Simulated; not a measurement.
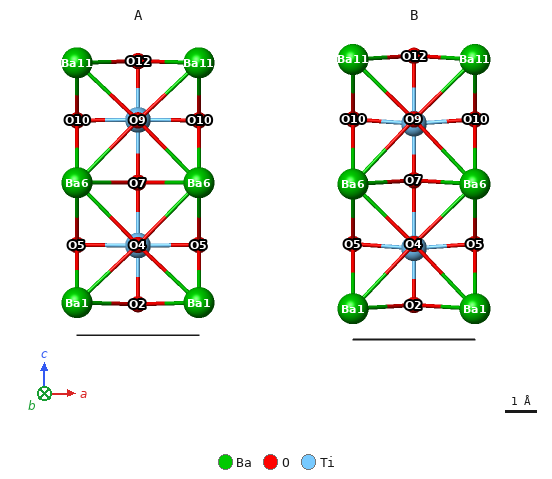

Two geometries of a slab of composition Ba3Ti2O7 (cut from the P4mm phase), drawn at one scale. One is the start of a relaxation, the other its converged end. The picture is a ball-and-stick view of the 1 × 2 repeat of the cell, outlined in the plane, without the vacuum, seen along the b axis.

Level of theory: DFT PBEsol, scalar-relativistic, plane waves, PAW. (plane-wave cutoff 420 eV; k-point mesh 7 × 7 × 1; occupations gaussian; smearing width 0.05 eV; no spin polarisation; dipole correction; atoms relaxed in a fixed cell; force threshold 0.02 eV/Å; at most 60 steps)

### Which of the two is the end point?

Structure A is the relaxed one. Case: (0 0 1) slab, atoms relaxed. The slab is the (0 0 1) face of BaTiO3. The energy falls by 0.857 eV per cell of the calculation in 6 geometry steps. The largest force component goes from 3.3 to 0.0076 eV/Å. A Ba atom moves most relative to the structure's centre: 0.20 Å along the normal (+c). Largest moves by element: Ba 0.20 Å, O 0.17 Å, Ti 0.12 Å. The cell doesn't change. Among the contacts that change: O–Ti 2.203 → 1.906 Å, O–Ti 1.840 → 2.038 Å, O–Ti 2.203 → 2.037 Å, Ba–O 2.884 → 2.720 Å. Among the angles between lasting bonds that change: Ti–O–Ti 172.0° → 179.1°, O–Ti–O 172.0° → 179.1°, Ba–O–Ba 86.6° → 93.3°. The run took 6.1 min on 1 thread of Intel(R) Xeon(R) Processor @ 2.50GHz (Skylake/Cascade Lake), on a shared host, peak memory 0.63 GiB.
